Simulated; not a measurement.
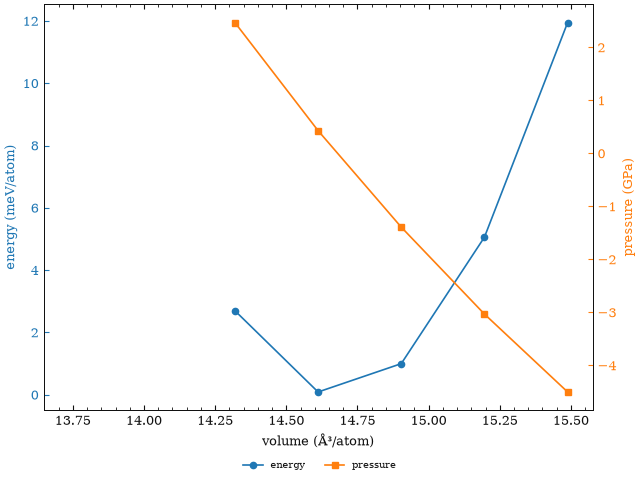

Plotted: energy and pressure against volume for Si, space group Cmce (No. 64).

Cell as given: a = 5.078 Å, b = 5.078 Å, c = 5.183 Å, α = 90.00°, β = 90.00°, γ = 61.00°; 8 atoms.

Calculation: plane-wave DFT, no spin polarisation; energies at scaled volumes of the given cell, shape and fractions fixed, counted from the fit's minimum, third-order Birch-Murnaghan fit. Level: PBE.

k mesh 6×6×5; occupations Fermi–Dirac; smearing width 0.05 eV; potentials built-in PAW; wave cutoff 420 eV; density cutoff 1680 eV.

The points at volume 13.73 Å³/atom and 14.03 Å³/atom are left out of the plot. What values does the calculation give there?

| volume (Å³/atom) | energy (meV/atom) | pressure (GPa) |
| --- | --- | --- |
| 13.73 | 20.21 | 7.33 |
| 14.03 | 9.25 | 4.75 |

Limits of the calculation: the atomic fractions, and in a volume scan the shape, are frozen while scaling, which makes layered, chain and framework solids too stiff.

Run time: the PBE equation of state behind this (8 atoms in its input) took 4.3 s (wall time) on 4 threads of AMD EPYC 9R45 (Zen 5). The host was shared with other jobs. The program was a development build.
